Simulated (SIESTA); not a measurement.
## Energy of Ga along an even scaling of the cell

System: Ga (1 atom in the cell).
Method: Kohn-Sham DFT of a periodic cell, LDA, PseudoDojo 0.4 standard, converted to PSML, no spin polarisation (SIESTA 5.4.2).

The 7 runs differ only in the geometry, by an even scaling of the cell at fixed fractional positions. The structure derives from a Materials Project entry.

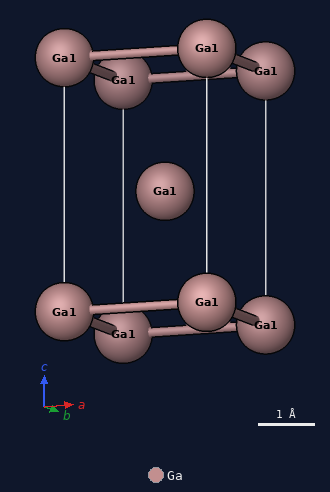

Figure 1. The structure of run 4 (ball-and-stick view of the cell 2 times as large as that of the calculation, set on its symmetry axes, seen at an oblique angle; atoms are numbered from 1 in the order of the input). An atom can appear more than once, as a periodic image.

### Input of run 4
```
SystemName                      Ga
SystemLabel                     Ga
NumberOfSpecies                 1
NumberOfAtoms                   1
%block ChemicalSpeciesLabel
  1  31 Ga
%endblock ChemicalSpeciesLabel

LatticeConstant                 1.0 Ang
%block LatticeVectors
    -1.3843987196     1.3843987196     2.3112238365
     1.3843987196    -1.3843987196     2.3112238365
     1.3843987196     1.3843987196    -2.3112238365
%endblock LatticeVectors
AtomicCoordinatesFormat         Fractional
%block AtomicCoordinatesAndAtomicSpecies
     0.0000000000     0.0000000000     0.0000000000  1  Ga
%endblock AtomicCoordinatesAndAtomicSpecies

%block kgrid.MonkhorstPack
   13   0   0  0.0
    0  13   0  0.0
    0   0  13  0.0
%endblock kgrid.MonkhorstPack
XC.Functional                   LDA
XC.Authors                      PW92
PAO.BasisSize                   DZP
PAO.EnergyShift                 0.003 Ry
Mesh.Cutoff                     800 Ry
OccupationFunction              FD
ElectronicTemperature           0.05 eV
MaxSCFIterations                120
SCF.MustConverge                false
SCF.Mixer.Method                Pulay
SCF.Mixer.Weight                0.25
SCF.Mixer.History               8
SCF.DM.Tolerance                5.0e-05
SCF.H.Tolerance                 1.0e-03 eV
WriteForces                     true
Charge.Mulliken                 end
%block PAO.Basis
  Ga 4
  n=4 0 2
    6.549 0.000
  n=4 1 2
    9.260 0.000
  n=3 2 2
    3.582 0.000
  n=4 2 1
    9.260
%endblock PAO.Basis
```

Command:
```bash
siesta < Ga.fdf > Ga.out 2>&1
```

Run 6 differs from it as follows:
```diff
-    -1.3843987196     1.3843987196     2.3112238365
-     1.3843987196    -1.3843987196     2.3112238365
-     1.3843987196     1.3843987196    -2.3112238365
+    -1.4026165814     1.4026165814     2.3416381643
+     1.4026165814    -1.4026165814     2.3416381643
+     1.4026165814     1.4026165814    -2.3416381643
```

### Results, with one run withheld

```tsv
run	volume per atom (Å³)	free energy per atom, from the lowest run given (meV)	pressure (GPa)
1	16.655	2.31	1.88
2	17.010	0.00	0.26
3	17.364	1.01	−1.13
4	17.718	4.89	−2.35
5	18.073	11.29	−3.41
6	18.427	?	?
7	18.781	30.17	−5.03
```

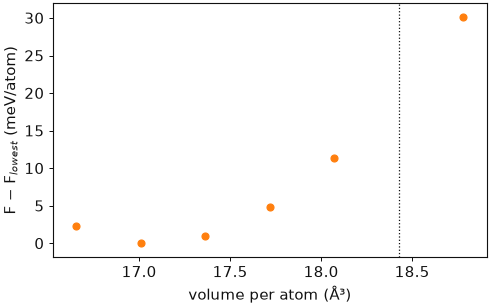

Figure 2. Free energy per atom of the runs given; the dotted line marks run 6.

Fit the runs given and predict run 6.

A cubic polynomial in V^(−2/3) (the Birch–Murnaghan form), fitted to the 6 runs given, misses them by at most 0.01 meV per atom. With x = V^(−2/3) − 0.14792 Å⁻², it reads F = 3.0368 − 2102.2 x + 3.5085e+05 x² + 2.3514e+06 x³ (meV per atom). At run 6 it gives 19.81 meV per atom, and the run itself gives 19.84. The slope of the fit gives a pressure −dF/dV of −4.29 GPa there, and the run prints −4.29 GPa. The fit has its minimum at 17.071 Å³ per atom, where V d²F/dV² gives 70.5 GPa. Cell shape and fractional positions are held, so this is the stiffness under even scaling; the relaxed bulk modulus wasn't computed.

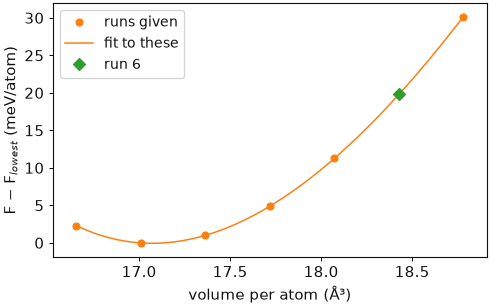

Figure 3. The fit and the withheld run.

### Some lines of the output (run 6)
```
[...]
outcell: Cell volume (Ang**3)        :     18.4271
stepf: Fermi-Dirac step function
siesta: Etot    =     -2077.577482
siesta: FreeEng =     -2077.580826
        iscf     Eharris(eV)        E_KS(eV)     FreeEng(eV)     dDmax    Ef(eV) dHmax(eV)
siesta: E_KS(eV) =            -2077.6498
siesta: E_KS - E_eggbox =     -2077.6498
siesta: Etot    =     -2077.649841
siesta: FreeEng =     -2077.653690
siesta:         Fermi =      -5.242515
siesta: Cell volume =         18.427131 Ang**3
    Orbital volume contribution        =           1.756714 eV
```

Notes: Points of doubt noted for this run: mulliken charges mean little with such far-reaching orbitals. With a small basis of atomic orbitals these values can differ much from converged plane-wave results.

Timing: 7 timed runs behind this (LDA single point) took 67 to 84 s of wall time each (median 73 s), on one thread of Arm Neoverse V2. The hosts were shared, so the times are rough.
